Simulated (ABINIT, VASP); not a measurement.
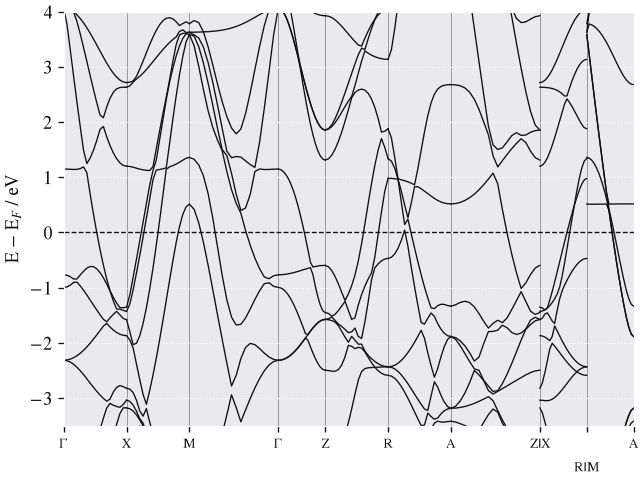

Band structure. Energies are counted from the Fermi level.

Which system does the plot belong to?
A. BPO₄, space group I-4, 6 atoms in the primitive cell (a = 4.332 Å, c = 6.640 Å (tetragonal axes)); MS2
B. zincblende GaSb, space group F-43m (No. 216), 2 atoms in the primitive cell (cubic a = 6.118 Å); revTPSS
C. NbRh, space group P4/mmm (No. 123), 2 atoms in the cell (a = 2.842 Å, c = 3.809 Å (tetragonal axes)); BLYP
D. CdI2-type PtTe₂, space group P-3m1 (No. 164), 3 atoms in the cell (a = 4.010 Å, c = 5.201 Å (hexagonal axes)); LDA

C. A metal: bands cross the Fermi level along this path. At X the nearest levels lie 1.35 eV below and 1.20 eV above the Fermi level. A primitive tetragonal lattice: the path Γ–X–M–Γ–Z–R–A–Z|X–R|M–A runs through the special points of its Brillouin zone.

Level of theory: BLYP, VASP PAW PBE potentials, release 64 (Rh_pv, Nb_sv), no spin polarisation, no spin-orbit coupling, 9×9×7 k mesh, 520 eV cutoff, Fermi-Dirac smearing of 0.05 eV; code VASP 6.6.1.

The PAW data sets were made with another functional. Bands are joined in order of energy, so crossings between the computed points show as kinks or gaps.
